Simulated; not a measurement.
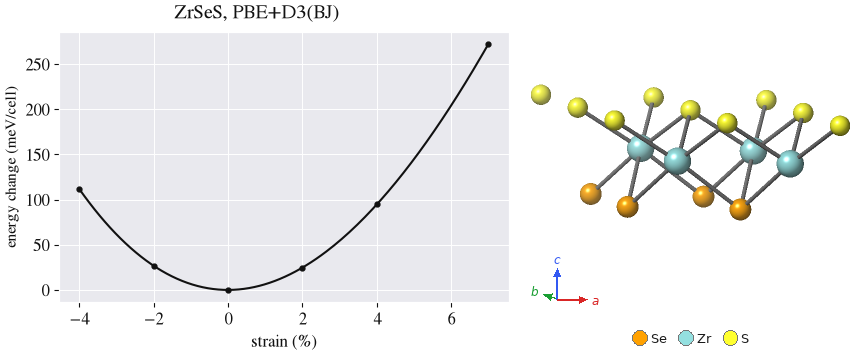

The figure shows the energy change against strain for ZrSeS (a slab or sheet, periodic in two directions). The slab (repeated in the plane, vacuum cut away) is drawn beside the plot.

Starting cell:
```
CELL_PARAMETERS angstrom
3.70080 0.00000 0.00000
-1.85040 3.20500 0.00000
0.00000 0.00000 32.10590
ATOMIC_POSITIONS crystal
Se 0.33333 0.66667 0.45248
Zr 0.66667 0.33333 0.50382
S 0.00000 0.00000 0.54744
```

Method: a free-standing sheet under strain in its plane, atoms relaxed at each strain, energy counts from the given unstrained cell, the sheet is isolated along c, plane waves with PAW datasets, Γ-centred k mesh. Level: PBE with D3(BJ), no spin polarisation.

- wave cutoff: 420 eV
- k mesh: 12×12×1
- occupations: Gaussian
- smearing width: 0.02 eV
- boundary: isolated
- strain kind: biaxial

Does the undistorted structure sit at the bottom of the curve?

Yes: the energy rises on both sides of the starting structure, which is therefore a minimum along this path.

Limits of the calculation: a crossing between the sampled k points may be missed; xc potential rough in thin density.

Wall-clock times with 3 atoms in the input: PBE+D3(BJ) relaxation (5 runs), 38 to 58 s each; PBE+D3(BJ) cell relaxation, 55 s. They ran on one thread (processor not recorded). Launch command: `dft run input.yaml --threads 1 --pin off --max-ram 3072MiB --backend cpu --events-out ev --progress --plain --runs-dir out`. This isn't a like-for-like benchmark. The program was a development build.
